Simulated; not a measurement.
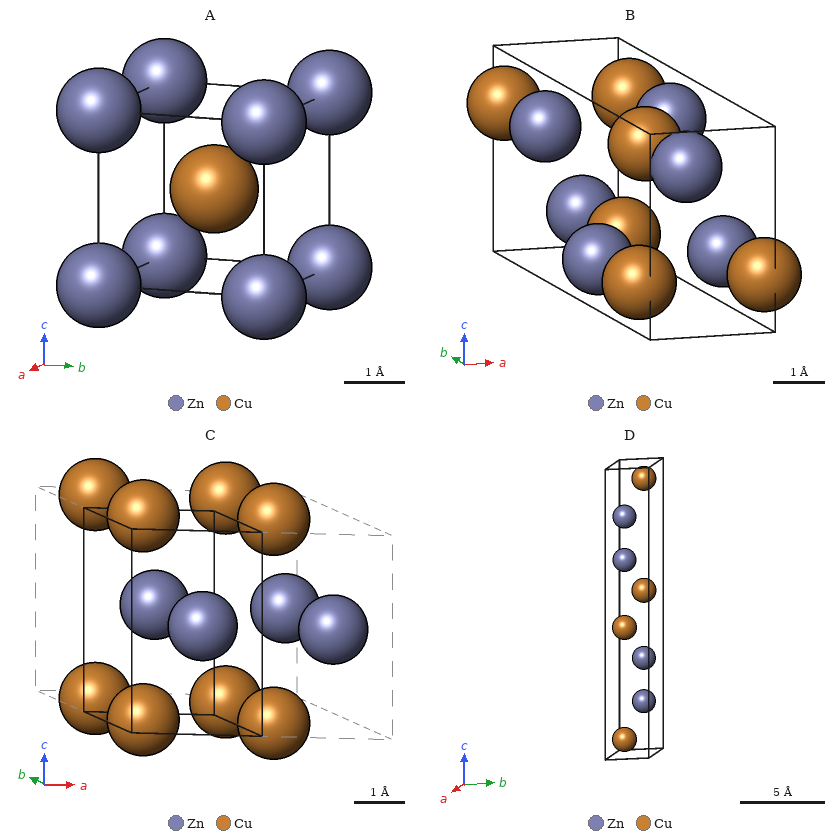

Four structures of ZnCu, each relaxed to rest (conventional cells in solid outline, small ones repeated, each panel with its own scale). Method: DFT PBE, scalar-relativistic, plane waves, PAW, without spin polarisation.

**Give the type and space group of each panel.**

A: caesium chloride (CsCl, B2) type, Pm-3m; B: 8 atoms a cell on a base-centred orthorhombic lattice, Cmcm; C: 2 atoms a cell on a primitive hexagonal lattice, P-6m2; D: 8 atoms a cell on a primitive hexagonal lattice, P6_3/mmc.

**Which of these is lowest in energy, and how far above it do the others lie?**

A, then C (+28 meV/atom), B (+37 meV/atom) and D (+118 meV/atom), energies at zero smearing.

**Collect the results in a table.**

| panel | structure | E − E(lowest) (meV/atom) | volume (Å³/atom) | gap (eV) |
| --- | --- | --- | --- | --- |
| A | Pm-3m | 0 | 13.0 | metal |
| C | P-6m2 | 28 | 13.1 | metal |
| B | Cmcm | 37 | 13.2 | metal |
| D | P6_3/mmc | 118 | 13.7 | metal |

Some of these may be structure types tried for this composition rather than known phases, and the most stable form need not be among them. Gaps are taken on the k-mesh, the band path or extra points of each run.

Cost: 4 timed runs behind this (PBE cell relaxation; inputs of 2 to 8 atoms) took 12 s to 17 min of wall time each, on 1 to 2 threads of Intel Xeon Platinum 8259CL (Skylake/Cascade Lake), where recorded. Some hosts were shared, and the program was a development build.
